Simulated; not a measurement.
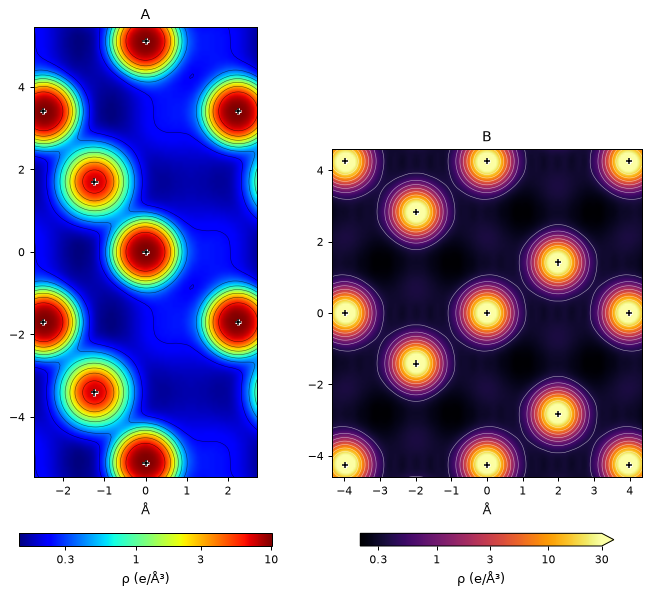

The valence pseudo-density of 2 systems, each on a plane through atoms (crosses mark nuclei in the plane).

Method: DFT PBEsol, scalar-relativistic, plane waves, PAW.

System 1: Ti₂O, the (110) plane of the conventional cell. Space group P-3m1; computed without spin polarisation.

```
CELL_PARAMETERS angstrom
2.95295 0.00000 0.00000
-1.47648 2.55733 0.00000
0.00000 0.00000 4.72373
ATOMIC_POSITIONS crystal
Ti 0.66667 0.33333 0.26267
Ti 0.33333 0.66667 0.73733
O 0.00000 0.00000 0.00000
```

System 2: Co, the (110) plane of the conventional cell. Space group P6₃/mmc; a cell that goes back to a database of computed crystals (as listed there, or changed since), not necessarily the ambient phase; spin-polarised.

```
CELL_PARAMETERS angstrom
2.45521 0.00000 0.00000
-1.22761 2.12628 0.00000
0.00000 0.00000 7.96484
ATOMIC_POSITIONS crystal
Co 0.00000 0.00000 0.00000
Co 0.33333 0.66667 0.25000
Co 0.00000 0.00000 0.50000
Co 0.66667 0.33333 0.75000
```

Q: Match each panel to its system.

A: Panel A is system 1, Ti₂O: the plane holds Ti and O. Ti–O (2.11 Å): the density is about 0.46 e/Å³ at the midpoint. Panel B is system 2, Co: the plane holds Co. Co–Co (2.44 Å): the density is about 0.37 e/Å³ at the midpoint.

Of two timed runs behind this (PBEsol cell relaxation; inputs of 3 to 4 atoms), the shorter took 80 s of wall time and the longer 5.3 min, on one thread of Arm Neoverse V1 or Arm Neoverse V2. Launch command: `dft run input.yaml --threads 1 --pin off --max-ram 2560MiB --backend cpu --events-out ev --progress --plain --runs-dir out`. The hosts were shared, and the program was a development build.
